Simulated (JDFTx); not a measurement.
# Eu (Im-3m) in JDFTx: runs at scaled volumes

Single points of Eu at other volumes, in PBE.

All numbers are computed with JDFTx 1.7.0 (patched build); they aren't measurements. Logs are shortened: lines on timing, memory, paths and dates and some standing lists are left out, and cuts for length are marked. The log counts tension as positive stress, the text compression.

### Step 1. Starting point

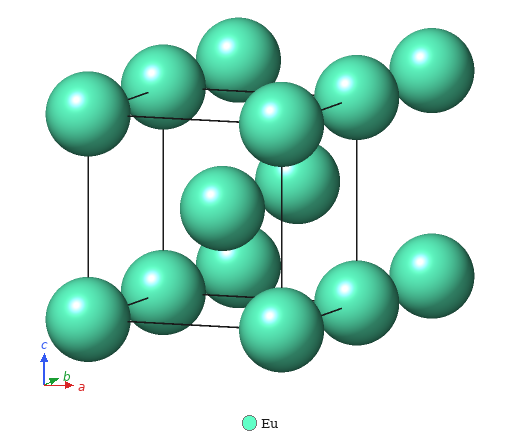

The structure, seen slightly off an axis (europium green).

### Step 2. Equation of state, PBE, 45.93 Å³/atom (volume scaled by 0.94)

Eu.in reads:

```
lattice \
   -4.2631972086     4.2631972086     4.2631972086 \
    4.2631972086    -4.2631972086     4.2631972086 \
    4.2631972086     4.2631972086    -4.2631972086
coords-type Lattice
ion Eu     0.0000000000     0.0000000000     0.0000000000 1

ion-species pseudo/Eu.upf
elec-cutoff 25
elec-ex-corr gga-PBE
kpoint-folding 8 8 8
elec-smearing Fermi 0.0018374661
elec-n-bands 11
electronic-SCF nIterations 100 energyDiffThreshold 1e-09
electronic-minimize nIterations 30 energyDiffThreshold 1e-7
forces-output-coords Cartesian

dump-name run.$VAR
dump End Ecomponents EigStats BandEigs Kpoints Forces Stress
```

Potentials or basis: PseudoDojo-SR-PBE-0.4 3+ lanthanide files with smoothed tails.

Command:

```bash
$ jdftx -c 1 -i Eu.in -o Eu.out
```

What it wrote:

```text
*************** JDFTx 1.7.0 (patched build) ***************

Input parsed successfully to the following command list (including defaults):
[... the input with its defaults ...]

---------- Setting up symmetries ----------

Found 48 point-group symmetries of the bravais lattice
Found 48 space-group symmetries with basis
Applied RMS atom displacement 0 bohrs to make symmetries exact.

---------- Initializing the Grid ----------
R =
[      -4.2632       4.2632       4.2632  ]
[       4.2632      -4.2632       4.2632  ]
[       4.2632       4.2632      -4.2632  ]
unit cell volume = 309.932
G =
[ 3.39157e-17    0.73691    0.73691  ]
[    0.73691 3.39157e-17    0.73691  ]
[    0.73691    0.73691 3.39157e-17  ]
Minimum fftbox size, Smin = [  36  36  36  ]
Chosen fftbox size, S = [  36  36  36  ]

---------- Exchange Correlation functional ----------
Initalized PBE GGA exchange.
Initalized PBE GGA correlation.

---------- Setting up pseudopotentials ----------
Width of ionic core gaussian charges (only for fluid interactions / plotting) set to 0

Reading pseudopotential file 'pseudo/Eu.upf':
  'Eu' pseudopotential, 'PBE' functional
  Generated using ONCVPSP code by D. R. Hamann
  11 valence electrons, 4 orbitals, 7 projectors, 1001 radial grid points, with lMax = 3
    5S    l: 0   occupation:  2.0   eigenvalue: -1.772185
    5P    l: 1   occupation:  6.0   eigenvalue: -0.978817
    5D    l: 2   occupation:  1.0   eigenvalue: -0.096990
    6S    l: 0   occupation:  2.0   eigenvalue: -0.149191
  Core radius for overlap checks: 2.37 bohrs.

Initialized 1 species with 1 total atoms.

Folded 1 k-points by 8x8x8 to 512 k-points.

---------- Setting up k-points, bands, fillings ----------
Reduced to 29 k-points under symmetry.
Computing the number of bands and number of electrons
Calculating initial fillings.
nElectrons:  11.000000   nBands: 11   nStates: 29

----- Setting up reduced wavefunction bases (one per k-point) -----
average nbasis = 1850.713 , ideal nbasis = 1850.420

---------- Setting up ewald sum ----------
Optimum gaussian width for ewald sums = 2.661848 bohr.
Real space sum over 2197 unit cells with max indices [  6  6  6  ]
Reciprocal space sum over 2197 terms with max indices [  6  6  6  ]

---------- Allocating electronic variables ----------
Initializing wave functions:  linear combination of atomic orbitals
Note: number of bands (11) exceeds available atomic orbitals (10)
Eu pseudo-atom occupations:   s ( 2 2 )  p ( 6 )  d ( 1 )
	FillingsUpdate:  mu: +0.275997171  nElectrons: 11.000000
LCAOMinimize: Iter:   0  F: -36.5974573272024841  |grad|_K:  1.024e-04  alpha:  1.000e+00
	FillingsUpdate:  mu: +0.275749167  nElectrons: 11.000000
LCAOMinimize: Iter:   1  F: -36.5974744295975398  |grad|_K:  6.433e-06  alpha:  9.288e-01  linmin:  8.176e-04  cgtest: -3.058e-02
	FillingsUpdate:  mu: +0.275755897  nElectrons: 11.000000
LCAOMinimize: Iter:   2  F: -36.5974745030661737  |grad|_K:  2.556e-07  alpha:  1.013e+00  linmin:  1.268e-03  cgtest:  5.960e-02
LCAOMinimize: Encountered beta<0, resetting CG.
	FillingsUpdate:  mu: +0.275756413  nElectrons: 11.000000
LCAOMinimize: Iter:   3  F: -36.5974745031754267  |grad|_K:  1.394e-08  alpha:  9.346e-01  linmin: -5.428e-02  cgtest:  2.778e-01
LCAOMinimize: Encountered beta<0, resetting CG.
LCAOMinimize: Converged (|Delta F|<1.000000e-06 for 2 iters).

-------- Electronic minimization -----------
Will mix electronic density at each iteration.
	FillingsUpdate:  mu: +0.275756413  nElectrons: 11.000000
	FillingsUpdate:  mu: +0.266316530  nElectrons: 11.000000
SCF: Cycle:  0   F: -36.612605246030157   dF: -1.513e-02   |Residual|: 2.939e-02   |deigs|: 6.516e-02
	FillingsUpdate:  mu: +0.263590296  nElectrons: 11.000000
SCF: Cycle:  1   F: -36.613381733594316   dF: -7.765e-04   |Residual|: 1.707e-02   |deigs|: 7.624e-03
	FillingsUpdate:  mu: +0.260267970  nElectrons: 11.000000
SCF: Cycle:  2   F: -36.613712621425989   dF: -3.309e-04   |Residual|: 3.953e-03   |deigs|: 8.902e-03
	FillingsUpdate:  mu: +0.260899574  nElectrons: 11.000000
SCF: Cycle:  3   F: -36.613710210558672   dF: +2.411e-06   |Residual|: 2.350e-03   |deigs|: 2.136e-03
	FillingsUpdate:  mu: +0.260476691  nElectrons: 11.000000
SCF: Cycle:  4   F: -36.613718082701872   dF: -7.872e-06   |Residual|: 2.338e-04   |deigs|: 1.189e-03
	FillingsUpdate:  mu: +0.260463787  nElectrons: 11.000000
SCF: Cycle:  5   F: -36.613718132842671   dF: -5.014e-08   |Residual|: 2.821e-04   |deigs|: 9.519e-05
	FillingsUpdate:  mu: +0.260468803  nElectrons: 11.000000
SCF: Cycle:  6   F: -36.613718157674136   dF: -2.483e-08   |Residual|: 4.865e-05   |deigs|: 1.379e-04
	FillingsUpdate:  mu: +0.260470568  nElectrons: 11.000000
SCF: Cycle:  7   F: -36.613718159636910   dF: -1.963e-09   |Residual|: 2.903e-05   |deigs|: 7.752e-05
	FillingsUpdate:  mu: +0.260470910  nElectrons: 11.000000
SCF: Cycle:  8   F: -36.613718160096631   dF: -4.597e-10   |Residual|: 1.722e-05   |deigs|: 2.445e-05
	FillingsUpdate:  mu: +0.260471907  nElectrons: 11.000000
SCF: Cycle:  9   F: -36.613718160315287   dF: -2.187e-10   |Residual|: 1.588e-06   |deigs|: 1.949e-05
SCF: Converged (|Delta E|<1.000000e-09 for 2 iters).

Setting wave functions to eigenvectors of Hamiltonian

# Stress tensor in Cartesian coordinates [Eh/a0^3]:
[  0.000236416            0            0  ]
[            0  0.000236416            0  ]
[            0            0  0.000236416  ]

# Ionic positions in lattice coordinates:
ion Eu   0.000000000000000   0.000000000000000   0.000000000000000 1

# Forces in Cartesian coordinates:
force Eu  -0.000000000000000  -0.000000000000000   0.000000000000000 1

# Energy components:
   Eewald =      -25.8225942786702447
       EH =        6.4935255947224926
     Eloc =      -23.0338545617510775
      Enl =        2.0817933016319303
      Exc =      -10.0586566161055018
 Exc_core =        4.2340824147862568
       KE =        9.4929886232795155
-------------------------------------
     Etot =      -36.6127155221066261
       TS =        0.0010026382086577
-------------------------------------
        F =      -36.6137181603152868

IonicMinimize: Iter:   0  F: -36.613718160315287  |grad|_K:  0.000e+00
IonicMinimize: Converged (|grad|_K<1.000000e-04).

#--- Lowdin population analysis ---
# oxidation-state Eu +0.066

Dumping 'run.eigStats' ...
	eMin: -1.342774 at state 0 ( [ +0.000000 +0.000000 +0.000000 ] spin 0 )
	HOMO: +0.259414 at state 9 ( [ +0.000000 +0.250000 +0.375000 ] spin 0 )
	mu  : +0.260472
	LUMO: +0.261194 at state 11 ( [ +0.125000 +0.125000 +0.250000 ] spin 0 )
	eMax: +0.623867 at state 13 ( [ +0.125000 +0.125000 -0.125000 ] spin 0 )
	HOMO-LUMO gap: +0.001780
	Optical gap  : +0.002962 at state 9 ( [ +0.000000 +0.250000 +0.375000 ] spin 0 )
Done!
```

Wall time 22 s (1 thread of Arm Neoverse V1, shared host); peak memory 0.06 GiB.

Results:

| Item | Value |
| --- | --- |
| Free energy | -996.3100 eV |
| Pressure | -7.0 GPa |
| Band gap on the k mesh | none (metal or under the smearing width) |

Caveat: the 4f electrons are frozen in the core as for a trivalent ion, so they carry no moment and show no levels, and Eu and Yb are often divalent.

### Step 3. Equation of state, PBE, 46.90 Å³/atom (volume scaled by 0.96)

Eu.in reads:

```
lattice \
   -4.2932207134     4.2932207134     4.2932207134 \
    4.2932207134    -4.2932207134     4.2932207134 \
    4.2932207134     4.2932207134    -4.2932207134
coords-type Lattice
ion Eu     0.0000000000     0.0000000000     0.0000000000 1

ion-species pseudo/Eu.upf
elec-cutoff 25
elec-ex-corr gga-PBE
kpoint-folding 8 8 8
elec-smearing Fermi 0.0018374661
elec-n-bands 11
electronic-SCF nIterations 100 energyDiffThreshold 1e-09
electronic-minimize nIterations 30 energyDiffThreshold 1e-7
forces-output-coords Cartesian

dump-name run.$VAR
dump End Ecomponents EigStats BandEigs Kpoints Forces Stress ElecDensity Dtot KEdensity
```

Potentials or basis: PseudoDojo-SR-PBE-0.4 3+ lanthanide files with smoothed tails.

Command:

```bash
$ jdftx -c 1 -i Eu.in -o Eu.out
```

Run time: 23 s. Hardware: 1 thread of Arm Neoverse V1, shared host; peak memory 0.07 GiB.

It converged, with:

| Quantity | Value |
| --- | --- |
| Free energy | -996.2670 eV |
| Pressure | -7.2 GPa |
| Band gap on the k mesh | none (metal or under the smearing width) |

Caveat: the 4f electrons are frozen in the core as for a trivalent ion, so they carry no moment and show no levels, and Eu and Yb are often divalent.

### Step 4. Equation of state, PBE, 47.88 Å³/atom (volume scaled by 0.98)

Edit Eu.in of step 3 so:

```diff
@@ -1,5 +1,5 @@
 lattice \
-   -4.2932207134     4.2932207134     4.2932207134 \
-    4.2932207134    -4.2932207134     4.2932207134 \
-    4.2932207134     4.2932207134    -4.2932207134
+   -4.3228300676     4.3228300676     4.3228300676 \
+    4.3228300676    -4.3228300676     4.3228300676 \
+    4.3228300676     4.3228300676    -4.3228300676
 coords-type Lattice
```

Potentials or basis: PseudoDojo-SR-PBE-0.4 3+ lanthanide files with smoothed tails.

Command:

```bash
$ jdftx -c 1 -i Eu.in -o Eu.out
```

What it wrote:

```text
*************** JDFTx 1.7.0 (patched build) ***************

Input parsed successfully to the following command list (including defaults):
[... the input with its defaults ...]

---------- Setting up symmetries ----------

Found 48 point-group symmetries of the bravais lattice
Found 48 space-group symmetries with basis
Applied RMS atom displacement 0 bohrs to make symmetries exact.

---------- Initializing the Grid ----------
R =
[     -4.32283      4.32283      4.32283  ]
[      4.32283     -4.32283      4.32283  ]
[      4.32283      4.32283     -4.32283  ]
unit cell volume = 323.12
G =
[ -3.29494e-20   0.726744   0.726744  ]
[   0.726744 -3.29494e-20   0.726744  ]
[   0.726744   0.726744 -3.29494e-20  ]
Minimum fftbox size, Smin = [  36  36  36  ]
Chosen fftbox size, S = [  36  36  36  ]

---------- Exchange Correlation functional ----------
Initalized PBE GGA exchange.
Initalized PBE GGA correlation.

---------- Setting up pseudopotentials ----------
Width of ionic core gaussian charges (only for fluid interactions / plotting) set to 0

Reading pseudopotential file 'pseudo/Eu.upf':
  'Eu' pseudopotential, 'PBE' functional
  Generated using ONCVPSP code by D. R. Hamann
  11 valence electrons, 4 orbitals, 7 projectors, 1001 radial grid points, with lMax = 3
    5S    l: 0   occupation:  2.0   eigenvalue: -1.772185
    5P    l: 1   occupation:  6.0   eigenvalue: -0.978817
    5D    l: 2   occupation:  1.0   eigenvalue: -0.096990
    6S    l: 0   occupation:  2.0   eigenvalue: -0.149191
  Core radius for overlap checks: 2.37 bohrs.

Initialized 1 species with 1 total atoms.

Folded 1 k-points by 8x8x8 to 512 k-points.

---------- Setting up k-points, bands, fillings ----------
Reduced to 29 k-points under symmetry.
Computing the number of bands and number of electrons
Calculating initial fillings.
nElectrons:  11.000000   nBands: 11   nStates: 29

----- Setting up reduced wavefunction bases (one per k-point) -----
average nbasis = 1929.393 , ideal nbasis = 1929.161

---------- Setting up ewald sum ----------
Optimum gaussian width for ewald sums = 2.699082 bohr.
Real space sum over 2197 unit cells with max indices [  6  6  6  ]
Reciprocal space sum over 2197 terms with max indices [  6  6  6  ]

---------- Allocating electronic variables ----------
Initializing wave functions:  linear combination of atomic orbitals
Note: number of bands (11) exceeds available atomic orbitals (10)
Eu pseudo-atom occupations:   s ( 2 2 )  p ( 6 )  d ( 1 )
	FillingsUpdate:  mu: +0.262711850  nElectrons: 11.000000
LCAOMinimize: Iter:   0  F: -36.5932782769554024  |grad|_K:  9.966e-05  alpha:  1.000e+00
	FillingsUpdate:  mu: +0.262466547  nElectrons: 11.000000
LCAOMinimize: Iter:   1  F: -36.5932943995819357  |grad|_K:  6.108e-06  alpha:  9.253e-01  linmin: -8.814e-04  cgtest:  7.777e-03
	FillingsUpdate:  mu: +0.262473150  nElectrons: 11.000000
LCAOMinimize: Iter:   2  F: -36.5932944662805824  |grad|_K:  1.522e-07  alpha:  1.018e+00  linmin:  2.603e-03  cgtest: -4.814e-02
	FillingsUpdate:  mu: +0.262473036  nElectrons: 11.000000
LCAOMinimize: Iter:   3  F: -36.5932944663232576  |grad|_K:  7.291e-09  alpha:  9.745e-01  linmin: -2.775e-02  cgtest:  5.090e-01
LCAOMinimize: Encountered beta<0, resetting CG.
LCAOMinimize: Converged (|Delta F|<1.000000e-06 for 2 iters).

-------- Electronic minimization -----------
Will mix electronic density at each iteration.
	FillingsUpdate:  mu: +0.262473036  nElectrons: 11.000000
	FillingsUpdate:  mu: +0.252661755  nElectrons: 11.000000
SCF: Cycle:  0   F: -36.609292994743242   dF: -1.600e-02   |Residual|: 3.028e-02   |deigs|: 7.244e-02
	FillingsUpdate:  mu: +0.249813461  nElectrons: 11.000000
SCF: Cycle:  1   F: -36.610142491544252   dF: -8.495e-04   |Residual|: 1.772e-02   |deigs|: 7.883e-03
	FillingsUpdate:  mu: +0.246318303  nElectrons: 11.000000
SCF: Cycle:  2   F: -36.610506661742619   dF: -3.642e-04   |Residual|: 4.085e-03   |deigs|: 9.389e-03
	FillingsUpdate:  mu: +0.247038117  nElectrons: 11.000000
SCF: Cycle:  3   F: -36.610503789653293   dF: +2.872e-06   |Residual|: 2.578e-03   |deigs|: 2.390e-03
	FillingsUpdate:  mu: +0.246562740  nElectrons: 11.000000
SCF: Cycle:  4   F: -36.610513546777014   dF: -9.757e-06   |Residual|: 2.317e-04   |deigs|: 1.339e-03
	FillingsUpdate:  mu: +0.246557446  nElectrons: 11.000000
SCF: Cycle:  5   F: -36.610513595665502   dF: -4.889e-08   |Residual|: 2.102e-04   |deigs|: 6.555e-05
	FillingsUpdate:  mu: +0.246560916  nElectrons: 11.000000
SCF: Cycle:  6   F: -36.610513612700622   dF: -1.704e-08   |Residual|: 4.561e-05   |deigs|: 1.182e-04
	FillingsUpdate:  mu: +0.246562532  nElectrons: 11.000000
SCF: Cycle:  7   F: -36.610513614336213   dF: -1.636e-09   |Residual|: 2.912e-05   |deigs|: 7.378e-05
	FillingsUpdate:  mu: +0.246563039  nElectrons: 11.000000
SCF: Cycle:  8   F: -36.610513614814259   dF: -4.780e-10   |Residual|: 1.752e-05   |deigs|: 2.410e-05
	FillingsUpdate:  mu: +0.246563613  nElectrons: 11.000000
SCF: Cycle:  9   F: -36.610513615018924   dF: -2.047e-10   |Residual|: 1.360e-06   |deigs|: 2.025e-05
SCF: Converged (|Delta E|<1.000000e-09 for 2 iters).

Setting wave functions to eigenvectors of Hamiltonian

# Stress tensor in Cartesian coordinates [Eh/a0^3]:
[  0.000249399            0            0  ]
[            0  0.000249399            0  ]
[            0            0  0.000249399  ]

# Ionic positions in lattice coordinates:
ion Eu   0.000000000000000   0.000000000000000   0.000000000000000 1

# Forces in Cartesian coordinates:
force Eu   0.000000000000000  -0.000000000000000  -0.000000000000000 1

# Energy components:
   Eewald =      -25.4663750658964787
       EH =        6.6607486390060240
     Eloc =      -23.5424828522066605
      Enl =        2.0808370272006358
      Exc =      -10.0484686810531176
 Exc_core =        4.2340819336042728
       KE =        9.4721866863330959
-------------------------------------
     Etot =      -36.6094723130122262
       TS =        0.0010413020066957
-------------------------------------
        F =      -36.6105136150189239

IonicMinimize: Iter:   0  F: -36.610513615018924  |grad|_K:  0.000e+00
IonicMinimize: Converged (|grad|_K<1.000000e-04).

#--- Lowdin population analysis ---
# oxidation-state Eu +0.074

Dumping 'run.eigStats' ...
	eMin: -1.360829 at state 0 ( [ +0.000000 +0.000000 +0.000000 ] spin 0 )
	HOMO: +0.245704 at state 9 ( [ +0.000000 +0.250000 +0.375000 ] spin 0 )
	mu  : +0.246564
	LUMO: +0.247602 at state 9 ( [ +0.000000 +0.250000 +0.375000 ] spin 0 )
	eMax: +0.600953 at state 13 ( [ +0.125000 +0.125000 -0.125000 ] spin 0 )
	HOMO-LUMO gap: +0.001897
	Optical gap  : +0.001897 at state 9 ( [ +0.000000 +0.250000 +0.375000 ] spin 0 )
Done!
```

Run time: 23 s. Hardware: 1 thread of Arm Neoverse V1, shared host; peak memory 0.07 GiB.

Results:

- Free energy: -996.2228 eV
- Pressure: -7.3 GPa
- Band gap on the k mesh: none (metal or under the smearing width)

Caveat: the 4f electrons are frozen in the core as for a trivalent ion, so they carry no moment and show no levels, and Eu and Yb are often divalent.

### Step 5. Equation of state, PBE, 48.86 Å³/atom

Edit Eu.in of step 4 so:

```diff
@@ -1,5 +1,5 @@
 lattice \
-   -4.3228300676     4.3228300676     4.3228300676 \
-    4.3228300676    -4.3228300676     4.3228300676 \
-    4.3228300676     4.3228300676    -4.3228300676
+   -4.3520392650     4.3520392650     4.3520392650 \
+    4.3520392650    -4.3520392650     4.3520392650 \
+    4.3520392650     4.3520392650    -4.3520392650
 coords-type Lattice
```

Command:

```bash
$ jdftx -c 1 -i Eu.in -o Eu.out
```

Run time: 23 s. Hardware: 1 thread of Arm Neoverse V1, shared host; peak memory 0.07 GiB.

The run converged. Its results:

```
Free energy            : -996.1776 eV
Pressure               : -7.5 GPa
Band gap on the k mesh : none (metal or under the smearing width)
```

Caveat: the 4f electrons are frozen in the core as for a trivalent ion, so they carry no moment and show no levels, and Eu and Yb are often divalent.

### Step 6. Equation of state, PBE, 49.84 Å³/atom (volume scaled by 1.02)

Edit Eu.in of step 5 so:

```diff
@@ -1,5 +1,5 @@
 lattice \
-   -4.3520392650     4.3520392650     4.3520392650 \
-    4.3520392650    -4.3520392650     4.3520392650 \
-    4.3520392650     4.3520392650    -4.3520392650
+   -4.3808615570     4.3808615570     4.3808615570 \
+    4.3808615570    -4.3808615570     4.3808615570 \
+    4.3808615570     4.3808615570    -4.3808615570
 coords-type Lattice
```

Potentials or basis: PseudoDojo-SR-PBE-0.4 3+ lanthanide files with smoothed tails.

Command:

```bash
$ jdftx -c 1 -i Eu.in -o Eu.out
```

It took 31 s on 1 thread of Arm Neoverse V1, shared host; peak memory 0.07 GiB.

The run converged. Its results:

- Free energy: -996.1316 eV
- Pressure: -7.6 GPa
- Band gap on the k mesh: none (metal or under the smearing width)

Caveat: the 4f electrons are frozen in the core as for a trivalent ion, so they carry no moment and show no levels, and Eu and Yb are often divalent.

### Step 7. Equation of state, PBE, 50.81 Å³/atom (volume scaled by 1.04)

Edit Eu.in of step 6 so:

```diff
@@ -1,5 +1,5 @@
 lattice \
-   -4.3808615570     4.3808615570     4.3808615570 \
-    4.3808615570    -4.3808615570     4.3808615570 \
-    4.3808615570     4.3808615570    -4.3808615570
+   -4.4093095071     4.4093095071     4.4093095071 \
+    4.4093095071    -4.4093095071     4.4093095071 \
+    4.4093095071     4.4093095071    -4.4093095071
 coords-type Lattice
```

Command:

```bash
$ jdftx -c 1 -i Eu.in -o Eu.out
```

It took 24 s on 1 thread of Arm Neoverse V1, shared host; peak memory 0.07 GiB.

Results (log left out):

```
Free energy            : -996.0849 eV
Pressure               : -7.7 GPa
Band gap on the k mesh : none (metal or under the smearing width)
```

Caveat: the 4f electrons are frozen in the core as for a trivalent ion, so they carry no moment and show no levels, and Eu and Yb are often divalent.

### Step 8. Equation of state, PBE, 51.79 Å³/atom (volume scaled by 1.06)

Edit Eu.in of step 7 so:

```diff
@@ -1,5 +1,5 @@
 lattice \
-   -4.4093095071     4.4093095071     4.4093095071 \
-    4.4093095071    -4.4093095071     4.4093095071 \
-    4.4093095071     4.4093095071    -4.4093095071
+   -4.4373950382     4.4373950382     4.4373950382 \
+    4.4373950382    -4.4373950382     4.4373950382 \
+    4.4373950382     4.4373950382    -4.4373950382
 coords-type Lattice
```

Command:

```bash
$ jdftx -c 1 -i Eu.in -o Eu.out
```

Wall time 28 s (1 thread of Arm Neoverse V1, shared host); peak memory 0.07 GiB.

The run converged. Its results:

* Free energy: -996.0376 eV
* Pressure: -7.8 GPa
* Band gap on the k mesh: none (metal or under the smearing width)

Caveat: the 4f electrons are frozen in the core as for a trivalent ion, so they carry no moment and show no levels, and Eu and Yb are often divalent.
